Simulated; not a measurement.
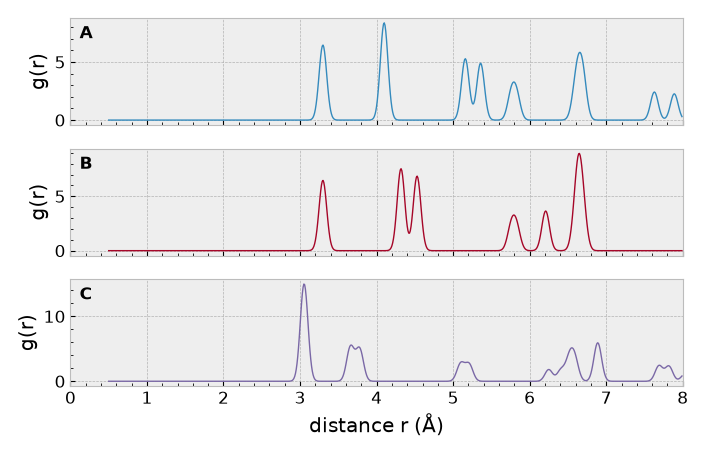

Calculated partial radial distribution functions of InSb, each distance broadened by a Gaussian of σ = 0.05 Å. Structure used: coordinates from a relaxation at fixed volume with the program, DFT PBEsol, scalar-relativistic, plane waves, PAW.

```
In Sb
1.0
     5.76216    0.00000    0.00000
     0.00000    5.83327    0.00000
     0.00000    0.00000    3.29567
In Sb
2 2
Direct
  0.00000 0.00000 0.02339
  0.50000 0.50000 0.97661
  0.50000 0.00000 0.70770
  0.00000 0.50000 0.29230
```

Which pair of elements belongs to which panel?

Answer. panel A is In–In (first distance 3.30 Å); panel B is Sb–Sb (first distance 3.30 Å); panel C is In–Sb (first distance 3.05–3.06 Å).

Give the first two coordination shells of each pair (distances closer than 0.12 Å counted as one shell; neighbours averaged over all atoms of the first element).

Answer.
```csv
pair,first shell (Å),neighbours in it,second shell (Å),neighbours in the second
In–In,3.30,2 In per In,4.10,4
Sb–Sb,3.30,2 Sb per Sb,4.32,4
In–Sb,3.05–3.06,4 Sb per In,3.66,2
```

Cost: the PBEsol fixed-volume relaxation behind this (4 atoms in its input) took 19 s on 4 threads of Arm Neoverse V2, with a peak memory of 0.62 GiB. Launch command: `dft run input.yaml --threads 4 --pin off --max-ram 4096MiB --backend cpu --events-out ev --progress --plain --runs-dir out`. The host was shared with other jobs. The program was a development build.
